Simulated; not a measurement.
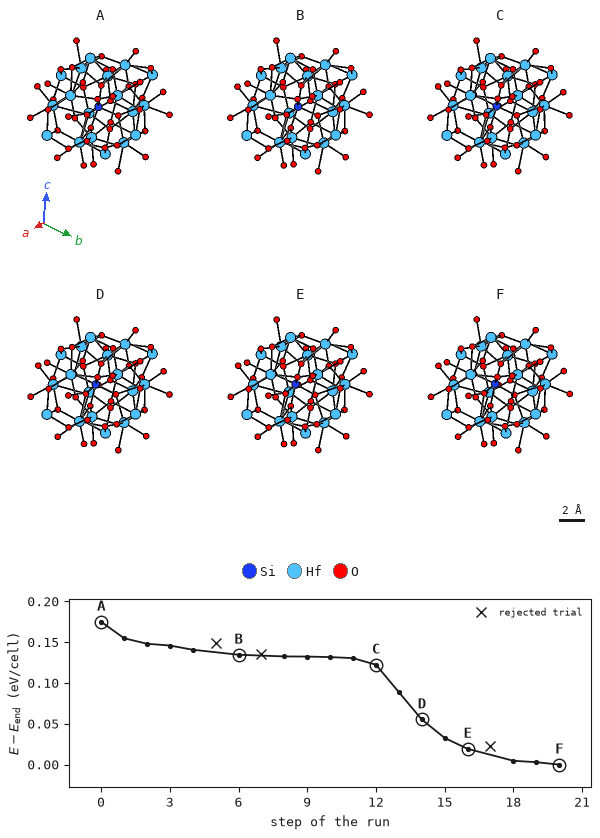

Frames of a relaxation of a defect cell of composition Hf15SiO32 (cell charge +1), marked on the history of the run. The picture is a ball-and-stick view of the atoms within 5.8 Å of the atom that moves most (axes of the cell of the calculation (origin shifted)), seen slightly off an axis.

Case: Si on a Hf site (a), charge +1, atoms relaxed at the host's cell.

The calculation used DFT PBE, scalar-relativistic, plane waves, PAW. (plane-wave cutoff 420 eV; k-point mesh 2 × 2 × 2; occupations gaussian; smearing width 0.01 eV; mesh shifted by (0.5, 0.5, 0.5); collinear spin; atoms relaxed in a fixed cell; force threshold 0.025 eV/Å; at most 45 steps)

**What happens along the run?**

The run was cut off at its time limit before the relaxation converged, so the last structure is only a point on the way. Over 17 accepted moves (20 points after the start) the energy falls by 0.175 eV per cell of the calculation. Largest force component: 0.42 eV/Å at the start, 0.038 eV/Å at the end. The line search rejected the trial steps at points 5, 7, 17 of the run, counted from 0. The forces were under the threshold at step 8 (counted from 0), but the run went on from there. The largest moves, 0.32 Å, are those of Si and O atoms. Largest moves by element: Si 0.32 Å, O 0.32 Å, Hf 0.10 Å. The lattice vectors keep their values. Some distances before and after: O–Si 2.374 → 1.889 Å, Hf–O 2.300 → 2.704 Å, Hf–O 2.928 → 2.610 Å, Hf–O 2.225 → 2.370 Å. New near contacts form, among them: O–Si (2.37 → 1.89 Å). Bond angles that change, for instance: Si–O–Hf 124.8° → 139.4°, O–Si–O 87.5° → 74.8°, Hf–O–Hf 100.6° → 90.5°. The run took 42 min on 4 threads of AMD EPYC 7B13 (Zen 3) (shared host), peak memory 4.2 GiB. From step 0 to 6: Si and O atoms move most (0.05 Å), energy −40.4 meV per cell of the calculation. From step 6 to 12: an O atom moves most (0.17 Å), energy −12.2 meV per cell of the calculation. From step 12 to 14: the Si atom moves most (0.11 Å), energy −67.1 meV per cell of the calculation. From step 14 to 16: an O atom moves most (0.08 Å), energy −36.0 meV per cell of the calculation. From step 16 to 20: an O atom moves most (0.11 Å), energy −19.4 meV per cell of the calculation.

| step | E − E(0), meV/atom | largest force component, eV/Å | note |
| --- | --- | --- | --- |
| 0 | 0.00 | 0.4189 |  |
| 1 | -0.42 | 0.1478 |  |
| 2 | -0.56 | 0.0990 |  |
| 3 | -0.61 | 0.1625 |  |
| 4 | -0.72 | 0.0855 |  |
| 5 | -0.55 | 0.1745 | rejected |
| 6 | -0.84 | 0.0468 |  |
| 7 | -0.84 | 0.0665 | rejected |
| 8 | -0.89 | 0.0162 |  |
| 9 | -0.89 | 0.0449 |  |
| 10 | -0.90 | 0.0324 |  |
| 11 | -0.93 | 0.0898 |  |
| 12 | -1.10 | 0.2398 |  |
| 13 | -1.80 | 0.4067 |  |
| 14 | -2.50 | 0.3268 |  |
| 15 | -2.97 | 0.2619 |  |
| 16 | -3.25 | 0.2352 |  |
| 17 | -3.16 | 0.2224 | rejected |
| 18 | -3.55 | 0.1072 |  |
| 19 | -3.59 | 0.1169 |  |
| 20 | -3.65 | 0.0385 |  |

Limits of the set-up: the cell is charged, on a uniform background, and energies carry no finite-size correction.
